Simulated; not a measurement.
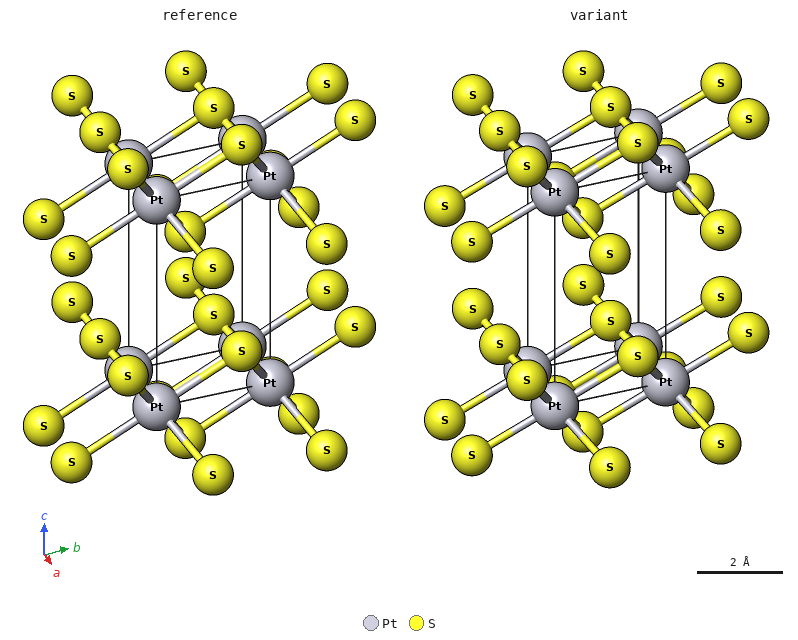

Left: a symmetric starting cell of PtS$_{2}$. Right: the same structure after one change, at the same scale. Style: ball-and-stick. Shown: the cell of the calculation, slightly off an axis.

The calculation used an electronic-structure code, DFT PBE, scalar-relativistic, plane waves, PAW. (plane-wave cutoff 420 eV; k-point mesh 12 × 12 × 8; occupations gaussian; smearing width 0.05 eV; no spin polarisation)

**Which change leads from the left to the right?**

The cell is strained by +3.4 % along c and −2.6 % across it (volume −1.8 %) and the S atoms are displaced by 0.19 Å relative to the cell. No relaxation follows. The starting cell wasn't computed here and needn't be at equilibrium, so the pressure needn't be due to the change alone.

**What does the change do?**

The pressure is 25.8 GPa (not all of it need come from the change, since the unchanged cell can be under pressure at this level too). The principal stresses (compression positive) are 20.1 GPa along c and 28.6 GPa across it. The largest forces, 2.8 eV/Å, act on 2 S atoms of the calculation's cell. The forces point straight back along the displacements (cosine −1.00). Some distances before and after: Pt–S 2.402 → 2.283 Å. The space group stays P-3m1 (No. 164).

Timing: the PBE single point behind this (3 atoms in its input) took 3.2 s of wall time on one thread (processor not recorded). Command: `dft run input.yaml --threads 1 --pin off --max-ram 1331MiB --backend cpu --events-out ev --progress --plain --runs-dir out`. The program was a development build.
